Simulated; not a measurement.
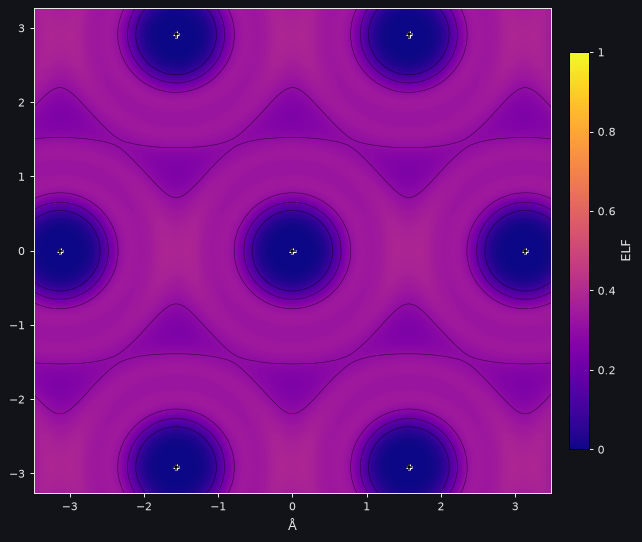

The ELF on a plane through atoms (crosses mark nuclei in the plane).

All numbers below come from DFT PBEsol, scalar-relativistic, plane waves, PAW.

Candidates:
A. Sn, a = 3.13 Å, b = 3.13 Å, c = 4.91 Å, α = 90.00°, β = 90.00°, γ = 90.00°. Space group I4/mmm; changed on purpose from its base cell (volume × 0.91, shape and atoms relaxed); computed pressure about 7 GPa in this cell.
B. ZrSi₂, a = 3.67 Å, b = 14.56 Å, c = 3.66 Å, α = 90.00°, β = 90.00°, γ = 90.00°. Space group Cmcm.
C. Au, a = 2.60 Å, b = 2.79 Å, c = 4.83 Å, α = 100.09°, β = 94.86°, γ = 105.02°. Space group P-1; a cell that goes back to a database of computed crystals (as listed there, or changed since), not necessarily the ambient phase; not relaxed (largest force 0.6 eV/Å); computed pressure about 17 GPa in this cell.

**Which candidate gave the map?**

Candidate A: Sn on the (011̄) plane of the conventional cell, which holds Sn. Sn–Sn (3.13 Å): the ELF is about 0.40 at the midpoint. Sn–Sn (3.31 Å): the ELF is about 0.30 at the midpoint (no shared electron pair shows on this line).

Wall times: PBEsol fixed-volume relaxation, 15 s on one thread of Arm Neoverse V2; PBEsol single point (2 atoms), 18 s on 2 threads of Arm Neoverse V1; PBEsol cell relaxation (6 atoms), 2.6 min on one thread of Arm Neoverse V1. The times give a sense of scale, and aren't a controlled comparison. The hosts were shared with other jobs. The program was a development build.
